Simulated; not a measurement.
# A series of single points on Y

System: Y (P6₃/mmc, 4 atoms in the cell).
Method: Kohn-Sham DFT of a periodic cell, PBE, built-in PAW, no spin polarisation.

The 6 runs differ only in the geometry, by an even scaling of the cell at fixed fractional positions. The structure derives from a Materials Project entry.

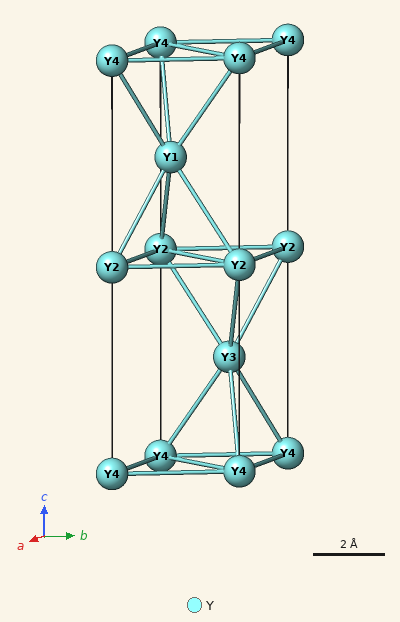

Figure 1. The structure of run 4 (ball-and-stick view of the cell of the calculation, seen slightly off an axis; atoms are numbered from 1 in the order of the input).

**Input of run 4**
```yaml
crystal:
  lattice:
    - [3.6666676521, 0.0, 0.0]
    - [-1.8333338261, 3.1754273339, 0.0]
    - [0.0, 0.0, 11.9225705853]
  atoms:
    - { symbol: "Y", position: [0.6666666667, 0.3333333333, 0.75] }
    - { symbol: "Y", position: [0.0, 0.0, 0.5] }
    - { symbol: "Y", position: [0.3333333333, 0.6666666667, 0.25] }
    - { symbol: "Y", position: [0.0, 0.0, 0.0] }
hamiltonian:
  xc: pbe
  pseudopotentials: { kind: paw }
kpoints:
  mp_grid: { grid: [8, 8, 3] }
scf:
  occupations: { method: fermi_dirac, width: 0.05 }
output:
  forces: true
  stress: true
  eigenvalues: true
```

Command:
```bash
dft run input.yaml --threads 2 --pin off --max-ram 5120MiB --backend cpu --events-out ev --progress --plain --runs-dir out
```

Run 2 differs from it as follows:
```diff
-    - [3.6666676521, 0.0, 0.0]
-    - [-1.8333338261, 3.1754273339, 0.0]
-    - [0.0, 0.0, 11.9225705853]
+    - [3.6180967986, 0.0, 0.0]
+    - [-1.8090483993, 3.1333637409, 0.0]
+    - [0.0, 0.0, 11.7646371471]
```

**Results, with one run withheld**

```tsv
run	volume per atom (Å³)	free energy per atom, from the lowest run given (meV)	pressure (GPa)
1	32.663	0.00	−0.23
2	33.343	?	?
3	34.024	8.40	−1.70
4	34.704	17.01	−2.35
5	35.385	28.26	−2.94
6	36.065	41.91	−3.48
```

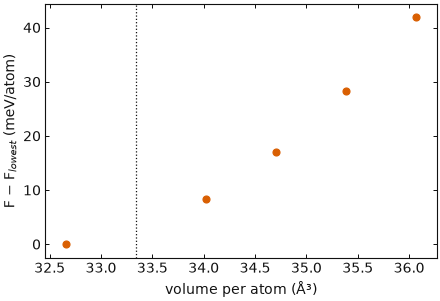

Figure 2. Free energy per atom of the runs given; the dotted line marks run 2.

Estimate the energy of run 2 from the others.

A cubic polynomial in V^(−2/3) (the Birch–Murnaghan form), fitted to the 5 runs given, misses them by under 0.01 meV per atom. With x = V^(−2/3) − 0.09430 Å⁻², it reads F = 14.586 − 7504.9 x + 9.7372e+05 x² − 4.5556e+06 x³ (meV per atom). At run 2 it gives 2.64 meV per atom, and the run itself gives 2.64. The slope of the fit gives a pressure −dF/dV of −1.00 GPa there, and the run prints −1.00 GPa. The fit has no minimum inside this range.

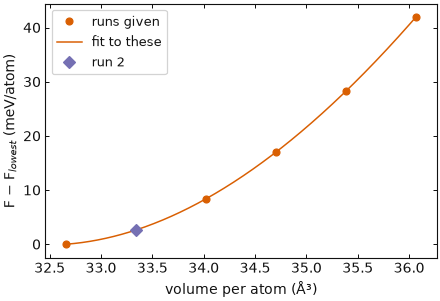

Figure 3. The fit and the withheld run.

**Output, shortened to warnings, some set-up lines, iterations and results (run 2)**
```
Basis set: ecut = 420 eV, 2559 PW (Γ), exchange–correlation on 50×50×160 points (8 copies of the dense FFT grid, shifted against one another)
Symmetry: 24 space group operations
k-points: 20 of 192
Initial density: superposition of atomic densities (neutral atoms: chi_scale 0, normalization atom), corrected by the library's trained network
[...]
SCF iter   1: F=—  HF=-15394.649872 eV  |F-HF|=—  |Δ(HF+E_count)|=         —  Δρ=1.39e-3  dr2=2.25e-3  ethr=1.77e-3  ⟨swp⟩=5.3  Hψ=2258  notcnv=0
SCF iter   2: F=—  HF=-15394.649610 eV  |F-HF|=—  |Δ(HF+E_count)|=   2.62e-4  Δρ=8.30e-4  dr2=6.41e-4  ethr=5.11e-6  ⟨swp⟩=2.1  Hψ=1049  notcnv=0
SCF iter   3: F=—  HF=-15394.650134 eV  |F-HF|=—  |Δ(HF+E_count)|=   5.24e-4  Δρ=1.51e-4  dr2=2.53e-5  ethr=1.46e-6  ⟨swp⟩=2.0  Hψ=661  notcnv=0
SCF iter   4: F=—  HF=-15394.650140 eV  |F-HF|=—  |Δ(HF+E_count)|=   6.28e-6  Δρ=3.09e-5  dr2=1.57e-6  ethr=5.74e-8  ⟨swp⟩=2.1  Hψ=680  notcnv=0
SCF iter   5: F=—  HF=-15394.650141 eV  |F-HF|=—  |Δ(HF+E_count)|=   3.39e-7  Δρ=8.12e-6  dr2=1.22e-7  ethr=3.58e-9  ⟨swp⟩=1.9  Hψ=650  notcnv=0
SCF iter   6: F=-15394.650141 eV  HF=-15394.650141 eV  |F-HF|=1.24e-9  |Δ(HF+E_count)|=   3.79e-8  Δρ=1.53e-6  dr2=4.64e-9  ethr=2.27e-10  ⟨swp⟩=5.7  Hψ=1873  notcnv=0
SCF 1 converged in 6 iterations: F = -15394.650141 eV  dr2 = 4.64e-9
SCF converged after 6 iterations
Free energy (F): -15394.650141 eV
Harris-Foulkes:  -15394.650141 eV  (|F-HF|=1.24e-9)
Internal energy: -15394.591266 eV  (E = F + TS)
E sigma→0 (E₀):  -15394.620703 eV
Entropy (-TS):   -0.058875 eV (-14.719 meV/atom)
Fermi energy:    9.199284 eV
--- Per-component energies (eV) ---
  E_band       = -495.180662
  E_kinetic    = 1216.653178
  E_local      = -2478.681681  (includes V_loc(G=0)·N_el)
  E_nonlocal   = 200.560056
  E_hartree    = 786.218646
  E_xc         = -690.959005
  E_vxc        = -793.101459  (∫ρ·V_xc dr)
  E_paw        = -11301.390647  (= ΣΔE_a)
  E_vpaw       = -213.047981  (= ΣTr[D̂ρ^β])
  E_aug_tail   = 0.000014  (compensation charges beyond the density's cutoff)
  E_ewald      = -3126.991826
  E_smearing   = -0.058875  (= −TS)
  E_closure    = -0.000000  (closes the sum)
  Σ components = -15394.650141   (vs F -15394.650141, Δ=0.00e0)
--- Forces (eV/Å), atoms counted from 1 ---
  atom   1  Y      0.00000000     0.00000000     0.00000000
  atom   2  Y     -0.00000000     0.00000000     0.00000000
  atom   3  Y      0.00000000    -0.00000000     0.00000000
  atom   4  Y     -0.00000000     0.00000000     0.00000000
  max |Σ_I F_I| component: 4.63e-18 eV/Å
--- Stress (GPa, compression-positive) ---
       -0.814237       0.000000       0.000000
        0.000000      -0.814237       0.000000
        0.000000       0.000000      -1.368989
  P = ⅓ Tr σ = -0.9992 GPa (-9.992 kbar)
```
